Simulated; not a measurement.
Rb$_{2}$ZnF$_{4}$

```cif
data_structure
_symmetry_space_group_name_H-M 'P 1'
_symmetry_Int_Tables_number 1
_cell_length_a 4.1385
_cell_length_b 4.1385
_cell_length_c 13.5850
_cell_angle_alpha 90.000
_cell_angle_beta 90.000
_cell_angle_gamma 90.000
_cell_volume 232.68
loop_
_atom_site_label
_atom_site_type_symbol
_atom_site_fract_x
_atom_site_fract_y
_atom_site_fract_z
_atom_site_occupancy
Rb1 Rb 0.00000 0.00000 0.35471 1
Rb2 Rb 0.50000 0.50000 0.85471 1
Rb3 Rb 0.50000 0.50000 0.14529 1
Rb4 Rb 0.00000 0.00000 0.64529 1
Zn1 Zn 0.00000 0.00000 0.00000 1
Zn2 Zn 0.50000 0.50000 0.50000 1
F1 F 0.00000 0.00000 0.14771 1
F2 F 0.50000 0.50000 0.64771 1
F3 F 0.50000 0.50000 0.35229 1
F4 F 0.00000 0.00000 0.85229 1
F5 F 0.00000 0.50000 0.00000 1
F6 F 0.50000 0.00000 0.50000 1
F7 F 0.50000 0.00000 0.00000 1
F8 F 0.00000 0.50000 0.50000 1
```

Space group I4/mmm; a cell that goes back to a database of computed crystals (as listed there, or changed since), not necessarily the ambient phase.

These are results of DFT PBEsol, scalar-relativistic, plane waves, PAW, not measurements.

Core electrons are frozen (PAW), and the valence fields are smoothed inside the atomic spheres.

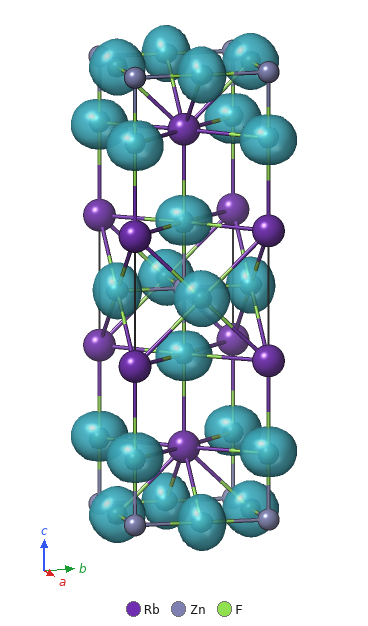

Figure 1. Isosurface of the ELF at 0.7 (cyan), seen slightly off an axis. Only the valence region is drawn (cores and ρ < 0.01 e/Å³ removed). Sticks mark near contacts.

Q: Where are the electrons localised?

A: The surface consists of eight regions wrapped around F (the valence shell of each), counted in one cell of 14 atoms. Any copies at cell faces, edges or corners count once. Along the contacts the grid gives the following. Zn–F (2.01 Å): the ELF peaks at about 0.80 in the valence shell of F, 0.6 Å from its nucleus, and is about 0.15 at the midpoint: no localised pair shows between them. Rb–F (2.81 Å): the ELF is about 0.05 at the midpoint: an ionic contact with no shared pair.

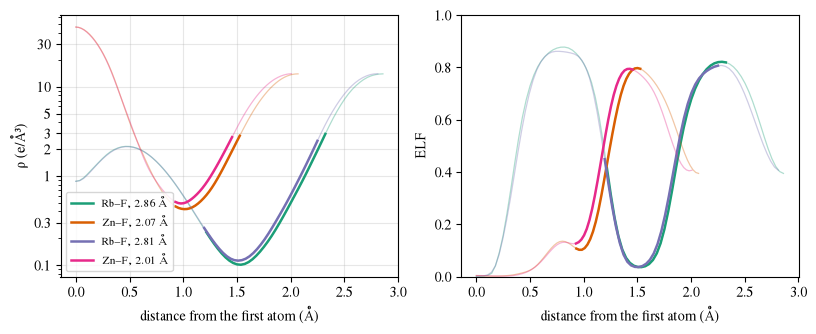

Figure 2. Valence electron density and electron localisation function along straight lines between neighbouring atoms. Thin, pale parts lie inside the atomic spheres.

Q: What can be read from the curves?

A: Rb–F (2.86 Å): the density is about 0.11 e/Å³ at the midpoint; the ELF is about 0.05 at the midpoint (a largely ionic contact).
Zn–F (2.07 Å): the density is about 0.43 e/Å³ at the midpoint; the ELF peaks at about 0.80 in the valence shell of F, 0.6 Å from its nucleus, and is about 0.10 at the midpoint: no localised pair shows between them.
Rb–F (2.81 Å): ρ at the midpoint is about 0.13 e/Å³; the ELF is about 0.05 at the midpoint: a largely ionic contact.
Zn–F (2.01 Å): ρ is about 0.5 e/Å³ halfway; the ELF peaks at about 0.80 in the valence shell of F, 0.6 Å from its nucleus, and is about 0.15 at the midpoint: no localised pair shows between them.

Q: Does the calculation give a band gap?

A: It is gapped, with a Kohn–Sham gap of 4.4 eV at the computed k-points (the band edges may lie off the mesh, which would make the gap smaller).

The PBEsol cell relaxation behind this (7 atoms in its input) needed 91 s on 2 threads of Arm Neoverse V1, with a peak memory of 0.53 GiB. The command was `dft run input.yaml --threads 2 --pin off --max-ram 5120MiB --backend cpu --events-out ev --progress --plain --runs-dir out`. The host was shared, so the time is rough. The program was a development build.
